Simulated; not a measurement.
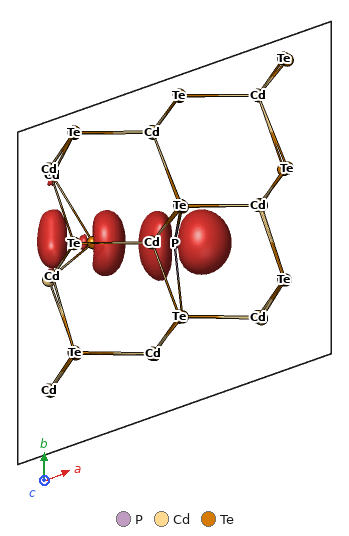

Figure. P on a cadmium site in CdTe (54-site supercell, relaxed). Density of the Kohn–Sham states between −0.29 and −0.23 eV from the Fermi level (set midway between the highest filled and lowest empty level), scaled to one electron: red surface at 0.01 1/Å³, in the supercell (defect at the centre) seen along the c axis.

Host space group F-43m; k mesh 1×1×1 (Γ alone, too coarse to place levels well against the band edges), Gaussian smearing of 0.05 eV; spin-polarised. The P atom has relaxed 0.7 Å away from where it was put; distances are from its end position. The defect started at one place with small seeded moments; other sites and spin states weren't tried.

Level of theory: DFT PBE, scalar-relativistic, plane waves, PAW.

In a PAW calculation such maps are meaningful between the atoms, not at the nuclei.

### Describe this state.

The state is localised: about 75 % of it stands above the even share that like atoms far from the site hold, and about 45 % lies on the four atoms within 2.7 Å of the site, out of 54. The largest shares are on the P atom at the site (35 %) and one Te atom 2.9 Å from the site (20 %).
Shares are sums over atomic cells sized by the Bader volumes.
Projected on a minimal set of atomic orbitals, a measure other than the cells, its character is P 3p (45 %), Te 5p (35 %) and Cd 5s (10 %).
The window holds 1 spin-orbital, filled, all of one spin.
The perfect supercell's gap on this k mesh is 0.8 eV (semilocal functionals narrow gaps, and a coarse mesh can miss the band edges).

Run times: 2.1 min (state densities), 26 s (perfect supercell) and 3.5 min (neutral defect), on 8 threads of Arm Neoverse N1 (shared host).
